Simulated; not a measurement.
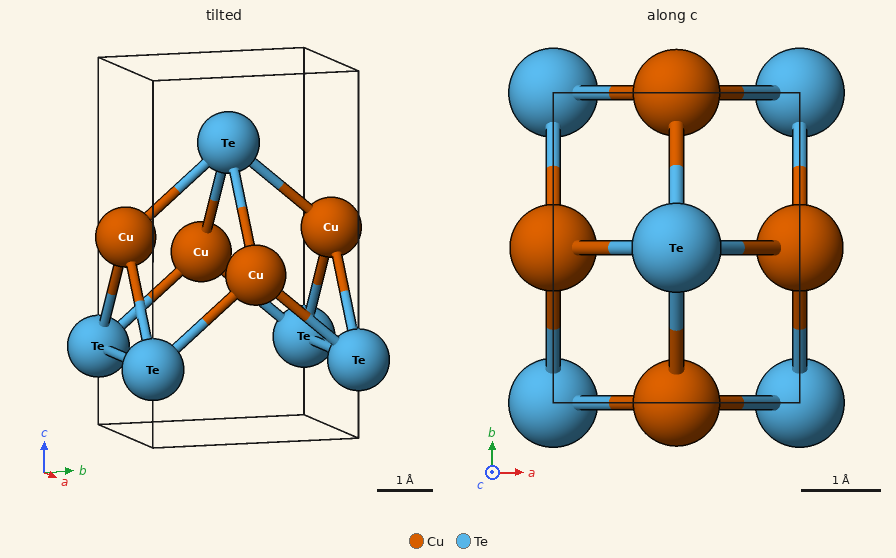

This ball-and-stick model is shown slightly off an axis and along the c axis. The edges of the conventional unit cell are marked. Cell: a = 3.16 Å, b = 3.97 Å, c = 6.80 Å, α = 90.00°, β = 90.00°, γ = 90.00°.

The starting point was a structure as deposited in the Crystallography Open Database. Earlier steps of the study may have refined or changed the cell and positions. It was the input of a calculation with the program.

Q: Give a description of the structure.

A: The material is CuTe. The atoms follow space group Pmmn (No. 59); the Bravais lattice is primitive orthorhombic. In the cell are 2 Cu, 2 Te, which makes 2 formula units.

The numbers come from DFT PBE+D3(BJ), scalar-relativistic, plane waves, PAW, using 420 eV cutoff, a 14×10×6 k-point mesh, Gaussian smearing of 0.1 eV, no spin polarisation.

Q: Metal or not?

A: No gap: in this calculation bands cross the Fermi level.

Q: What does a Bader analysis give?

A: Cu +0.11 e; Te -0.11 e.

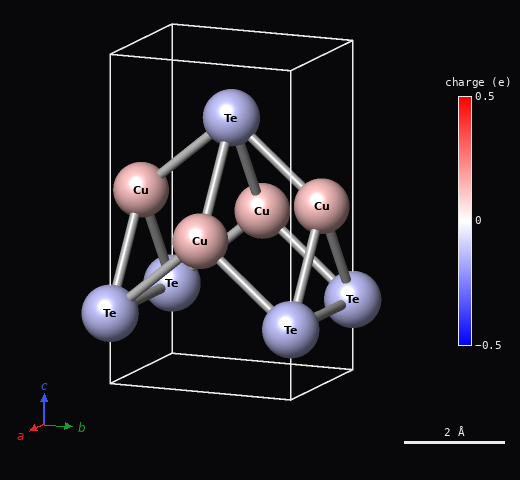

The atoms coloured by those charges. The run's cell of 4 atoms is drawn.

Q: Is this an equilibrium geometry for the method given?

A: Yes. All forces vanish to within 0.01 eV/Å. The pressure is 0.0 GPa, close to zero.

The PBE+D3(BJ) single point behind this (4 atoms in its input) took 2.8 min on one thread of Arm Neoverse V1. The command was `dft run input.yaml --threads 1 --pin off --max-ram 2560MiB --backend cpu --events-out ev --progress --plain --runs-dir out`. The host was shared, so the time is rough. The program was a development build.
